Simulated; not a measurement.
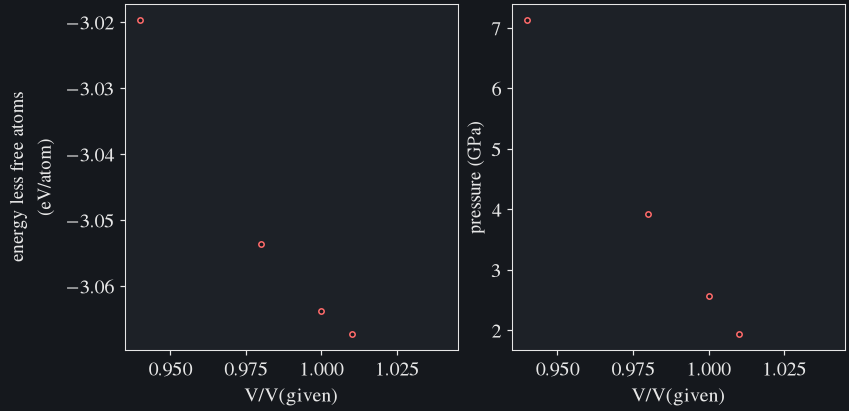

The picture above shows the energy less free atoms and pressure against V/V(given) for CdS, space group P6_3mc (No. 186).

Cell as given: a = 4.135 Å, b = 4.135 Å, c = 6.749 Å, α = 90.00°, β = 90.00°, γ = 120.00°; 4 atoms.

Method: periodic Kohn-Sham DFT of a crystal at fixed atoms, scaled to the stated factor times the given cell; pressure positive in compression, energy less spherical unpolarised free atoms. Level: PBE.

- method: all-electron LAPW
- relativity: scalar
- k mesh: 7×7×4
- occupations: Fermi–Dirac
- smearing width: 0.01 eV
- basis error target: 1 (meV/atom)
- nucleus: Gaussian

V(given) is 24.98 Å³/atom.

The point at V/V(given) 1.04 is left out of the plot. What does the calculation give there?

```
V/V(given)  energy less free atoms (eV/atom)  pressure (GPa)
      1.04                           -3.0723           0.236
```

Keep in mind: the volumes run don't bracket the minimum of the energy, so any equilibrium value is extrapolated; the atomic fractions, and in a volume scan the shape, are frozen while scaling, which makes layered, chain and framework solids too stiff.

Cost: 5 timed runs behind this (inputs of 4 atoms) needed 38 to 62 s of wall time each (median 39 s), on one thread of Intel Xeon Platinum 8488C (Sapphire Rapids) or Intel Xeon at 2.6 GHz (Ice Lake). The hosts were shared with other jobs. The program was a development build.
